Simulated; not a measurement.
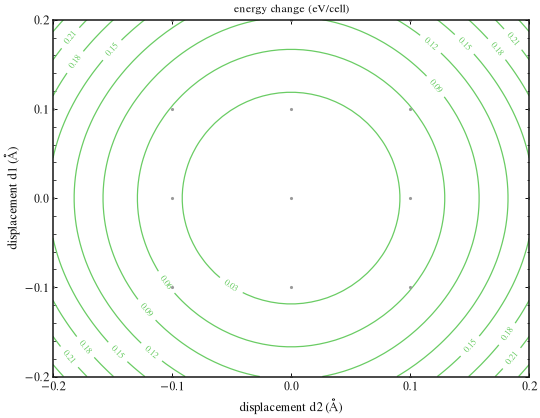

The picture above shows the map of the energy change over displacement d2 and displacement d1.

Calculation: one atom of a crystal moved over a plane, all else fixed, by plane-wave density functional theory with PAW datasets, free energies less that of the undisturbed cell, pressure positive in compression. Level: PBEsol, no spin polarisation.

For which of these solids was it computed?
A. Zn, P6_3/mmc (No. 194), 15.2 Å³/atom, moved atom 1, direction 1 [1.0, 0.0, 0.0], direction 2 [0.0, 1.0, 0.0]
B. CsSnI₃, Pm-3m (No. 221), 47.8 Å³/atom, moved atom 1, direction 1 [0.70711, 0.70711, 0.0], direction 2 [0.0, 0.0, 1.0]
C. HgPd, P4/mmm (No. 123), 16.9 Å³/atom, moved atom 2, direction 1 [0.70711, 0.70711, 0.0], direction 2 [0.0, 0.0, 1.0]

Answer. C, HgPd: energy change from 0.0000 eV/cell to 0.2546 eV/cell. The others give: CsSnI₃, energy change from −0.0007 eV/cell to 0.0000 eV/cell; Zn, energy change from 0.0000 eV/cell to 0.0221 eV/cell.

For CsSnI₃, limits of the calculation: reference crystal is not relaxed.

For HgPd, limits of the calculation: reference crystal is not relaxed.

For Zn, limits of the calculation: reference crystal is not relaxed.

Timing: 33 of the runs behind this (PBEsol single point; inputs of 2 to 5 atoms) needed 12 to 92 s of wall time each (median 45 s), on one thread of Arm Neoverse V1 or Arm Neoverse V2. Launch command: `dft run input.yaml --threads 1 --pin off --max-ram 2560MiB --backend cpu --events-out ev --progress --plain --runs-dir out`. The hosts were shared, and the program was a development build.
